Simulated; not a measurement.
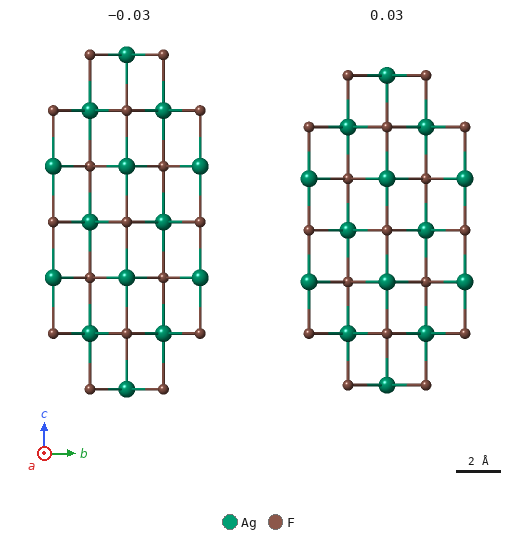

A crystal of AgF (set up in Fm-3m), under biaxial strain in the a–b plane (c relaxed, atoms fixed by symmetry), with energies (extrapolated to zero smearing) counted from the relaxed crystal, which is the row at zero; the cubic crystal is set up in a tetragonal cell with a = a(cubic)/√2 and c = a(cubic). The picture shows the first and the last member. The picture is a ball-and-stick view of the cell of the calculation, repeated 1 × 1 × 2 with one cell outlined, seen along the a axis.

Computed with an electronic-structure code: DFT PBE+D3(BJ), scalar-relativistic, plane waves, PAW. (plane-wave cutoff 420 eV; k-point mesh 12 × 12 × 8; occupations gaussian; smearing width 0.1 eV; no spin polarisation; force threshold 0.008 eV/Å)

```json
{"strain": "−0.03", "energy (meV/atom)": "6.81", "a (Å)": "3.402", "c (Å)": "5.164"}
{"strain": "−0.02", "energy (meV/atom)": "2.49", "a (Å)": "3.437", "c (Å)": "5.099"}
{"strain": "−0.01", "energy (meV/atom)": "0.43", "a (Å)": "3.472", "c (Å)": "5.032"}
{"strain": "0.0", "energy (meV/atom)": "0.00", "a (Å)": "3.507", "c (Å)": "4.960"}
{"strain": "0.01", "energy (meV/atom)": "?", "a (Å)": "?", "c (Å)": "?"}
{"strain": "0.02", "energy (meV/atom)": "1.95", "a (Å)": "3.577", "c (Å)": "4.835"}
{"strain": "0.03", "energy (meV/atom)": "4.39", "a (Å)": "3.612", "c (Å)": "4.783"}
```

Question: Estimate the missing row from the others, and compare with the calculation.

Answer: A parabola through three neighbouring rows (0.0, 0.02, 0.03) gives, with Lagrange weights, (0.3333)(0.00) + (1.0000)(1.95) + (−0.3333)(4.39) = 0.49 meV/atom. The calculation gives 0.44 meV/atom (a = 3.542 Å, c = 4.892 Å). The estimate is 0.05 meV/atom too high. From the first member to the last: Ag–F 2.582 → 2.391 Å, Ag–F 2.405 → 2.554 Å.

The whole series:

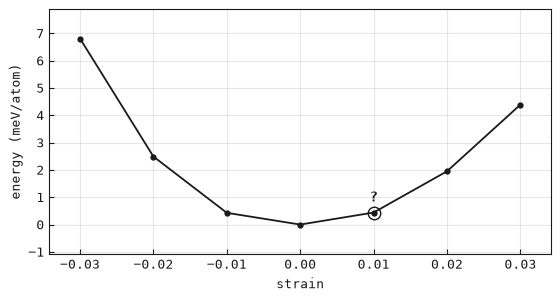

Wall time of the runs with 4 atoms in the input, where recorded: PBE+D3(BJ) single point, 8.9 s; PBE+D3(BJ) cell relaxation (6 runs), 52 s to 1.8 min each. They ran on one thread (processor not recorded). This isn't a like-for-like benchmark. The program was a development build.
